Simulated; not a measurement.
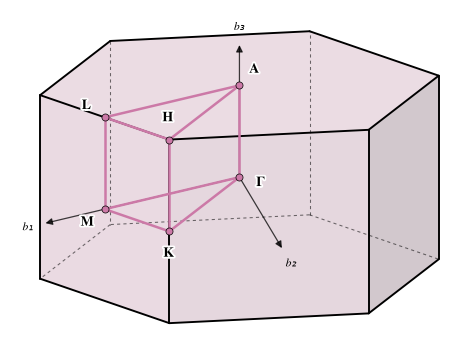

Crystal: Pb, coordinates from a relaxation with DFT, r2SCAN, all-electron LAPW, scalar-relativistic. The first Brillouin zone and its special points. The drawing is computed from the coordinates (standard cell, symmetry found to 0.002 Å).

Space group P6₃/mmc, No. 194; a = 3.557 Å, b = 3.557 Å, c = 5.632 Å, α = 90.00°, β = 90.00°, γ = 120.00°.

Labels and path follow the convention of Hinuma et al. (2017), as computed by seekpath; the arrows show the directions of the reciprocal primitive vectors b₁, b₂, b₃, in which coordinates are given; lengths include the factor 2π.

Question: List the special points with their coordinates and distances from Γ.

Answer:
| point | k₁ | k₂ | k₃ | length of k (1/Å) |
| --- | --- | --- | --- | --- |
| Γ | 0 | 0 | 0 | 0.000 |
| A | 0 | 0 | 1/2 | 0.558 |
| K | 1/3 | 1/3 | 0 | 1.178 |
| H | 1/3 | 1/3 | 1/2 | 1.303 |
| M | 1/2 | 0 | 0 | 1.020 |
| L | 1/2 | 0 | 1/2 | 1.162 |

Question: What is the zone's volume?

Answer: (2π)³ over the primitive cell's volume of 61.70 Å³: 4.02 Å⁻³.

The run behind this (2 atoms in its input) needed 3.3 min (wall time) on one thread of Arm Neoverse V2. Command: `dft run input.yaml --threads 1 --pin off --max-ram 2048MiB --backend cpu --events-out ev --progress --plain --runs-dir out`. The host was shared, so the time is rough. The program was a development build.
